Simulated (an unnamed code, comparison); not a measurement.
System: SrNbO₃ (orthorhombic perovskite), space group Pnma (No. 62).

Calculation (unnamed code): density functional and related methods for the ideal system with static nuclei, beside a published experiment.

- method: PBE
- wave cutoff: 420 eV
- k mesh: 6x6x6

The measurement: diffraction, earlier report; powder.

Predict the comparison of calculated and measured values of the lattice constant. The cases: a; c; b.

The mean deviation, computed less measured, is 0.042 Å and the mean absolute deviation 0.042 Å; every computed value is too high. The largest miss is that of b: 8.129 computed against 8.068 Å measured. The values, computed (measured): a 5.724 (5.689); c 5.725 (5.694); b 8.129 (8.068).

```csv
value,computed lattice constant (Å),measured
a,5.724,5.689
c,5.725,5.694
b,8.129,8.068
```

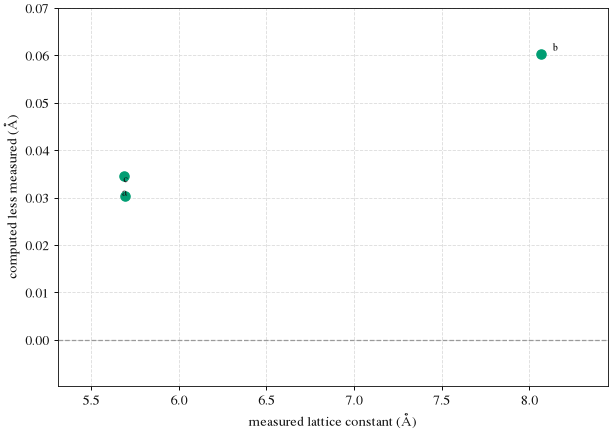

The deviations are plotted against the measured values.

Caveats: measured value quoted from an earlier experiment; about the measurement of a: literature value for a polycrystal; stoichiometric perovskite phase is hard to synthesise; axes not in standard Pnma setting; same quantity; the shorter of the two nearly equal undoubled axes, mapped to Pnma a by size as the paper's exact setting is not stated (the two differ by only 0.005 Å); about the measurement of c: literature value for a polycrystal; stoichiometric perovskite phase is hard to synthesise; axes not in standard Pnma setting; same quantity; the paper's b is the longer undoubled axis, mapped to Pnma c by size as the paper's exact setting is not stated; about the measurement of b: literature value for a polycrystal; stoichiometric perovskite phase is hard to synthesise; axes not in standard Pnma setting; same quantity; the paper's doubled c axis is b in standard Pnma.

Run times: 6 of the runs behind this (unnamed code; inputs of 20 atoms) took 10 s to 5.2 min of wall time each (median 3.4 min), on 8 threads of Intel Xeon at 2.5 GHz (Skylake/Cascade Lake) or Intel Xeon at 2.7 GHz. Among them: PBE single point, 10 s; PBE+D3(BJ) cell relaxation, 3.9 min; PBE cell relaxation, 5.2 min. Launch command: `dft run input.yaml --threads 8 --pin off --max-ram 22528MiB --backend cpu --events-out ev --progress --plain --runs-dir out`. The times give a sense of scale, and aren't a controlled comparison. The hosts were shared with other jobs. The unnamed code was a development build.
